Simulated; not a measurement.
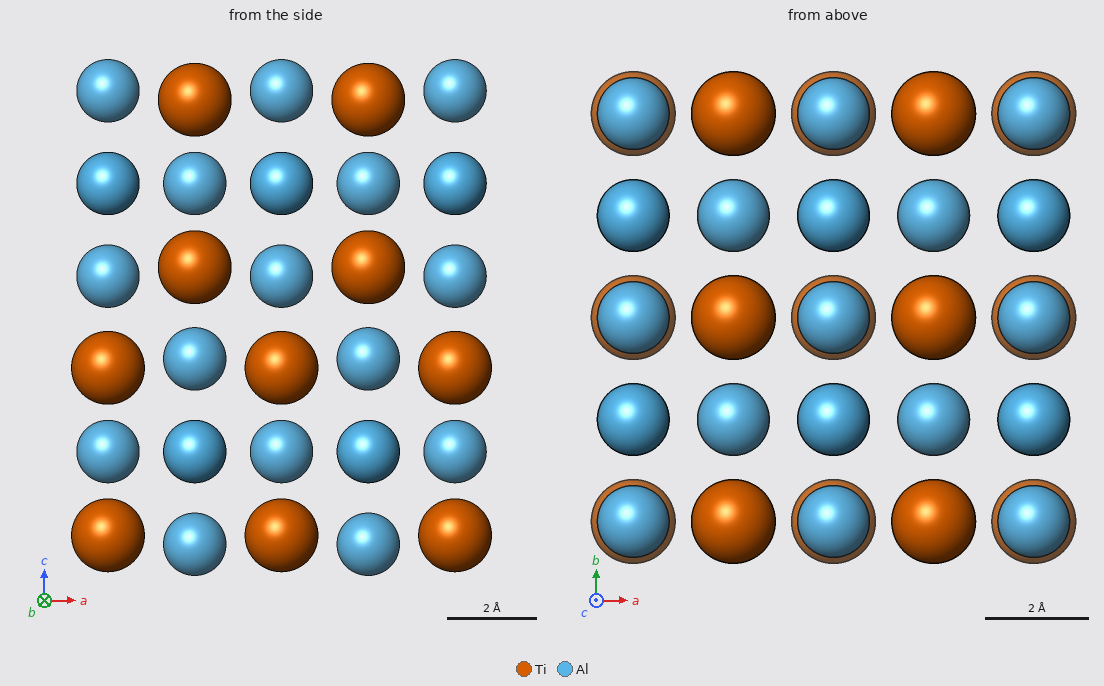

A spheres-only picture of a periodic slab, seen from the side and from above. The surface normal points up in side views; the vacuum is left out. 2×2 cells are drawn in the plane, with atoms at the edges repeated.

The cell holds 4 Ti, 8 Al.

> Which atoms form the outer planes?

The top face ends in Al and Ti, the bottom face in Al and Ti. The two faces are alike.

> What is the slab's thickness, atom centre to atom centre?

About 10 Å from the lowest to the highest atom.

> What is the order of the atomic planes, starting from the top?

Six planes: TiAl / Al / TiAl / TiAl / Al / TiAl.

It derives from a structure as deposited in the Crystallography Open Database. The crystal was then opened or pressed together across a cut. It was the input of a calculation with the program.

Timing: the PBEsol single point behind this (12 atoms in its input) took 72 s (wall time) on 2 threads of Arm Neoverse V2, with a peak memory of 1.4 GiB. The host was shared, so the time is rough. The program was a development build.
